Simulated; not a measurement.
System: Te₂Mo (a slab or sheet, periodic in two directions).

Starting cell:
```yaml
crystal:
  lattice:
    - [3.38820, 0.00000, 0.00000]
    - [0.00000, 6.33450, 0.00000]
    - [0.00000, 0.00000, 34.21840]
  atoms:
    - { symbol: Te, position: [0.25000, 0.50036, 0.43947] }
    - { symbol: Te, position: [0.75000, 0.99103, 0.45625] }
    - { symbol: Mo, position: [0.75000, 0.60561, 0.49749] }
    - { symbol: Mo, position: [0.25000, 0.24068, 0.50251] }
    - { symbol: Te, position: [0.25000, 0.85526, 0.54375] }
    - { symbol: Te, position: [0.75000, 0.34594, 0.56053] }
```

Computed with an electronic-structure code: a free-standing sheet under strain in its plane, atoms relaxed at each strain, energy counts from the given unstrained cell, the sheet is isolated along c, plane waves with PAW datasets, Γ-centred k mesh. Level: PBE with D3(BJ), no spin polarisation.

```json
{"setting": "wave cutoff", "value": "420 eV"}
{"setting": "k mesh", "value": "10×6×1"}
{"setting": "occupations", "value": "Gaussian"}
{"setting": "smearing width", "value": "0.1 eV"}
{"setting": "boundary", "value": "isolated"}
{"setting": "strain kind", "value": "biaxial"}
```

Predict the energy change against strain. The strain takes the values −4, −2, 0, 2, 4, 7 %.

The energy rises on both sides of the starting structure, which is therefore the lowest of these points. The energy change is 289 meV/cell at strain −4 % and 666 meV/cell at 7 %; the lowest computed point is at strain 0 % (0 meV/cell), and no other minimum shows among the points.

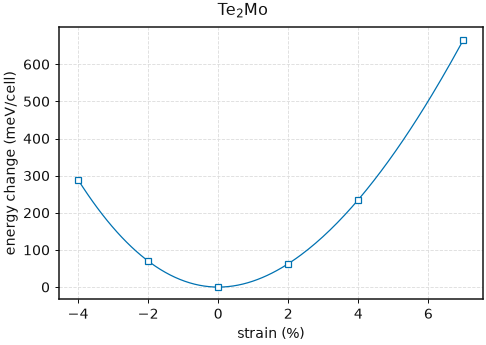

Wall-clock times with 6 atoms in the input: PBE+D3(BJ) relaxation (5 runs), 90 s to 2.8 min each; PBE+D3(BJ) cell relaxation, 3 min. They ran on 4 threads of Arm Neoverse V1. Launch command: `dft run input.yaml --threads 4 --pin off --max-ram 10240MiB --backend cpu --events-out ev --progress --plain --runs-dir out`. The times give a sense of scale, and aren't a controlled comparison. The hosts were shared, and the program was a development build.
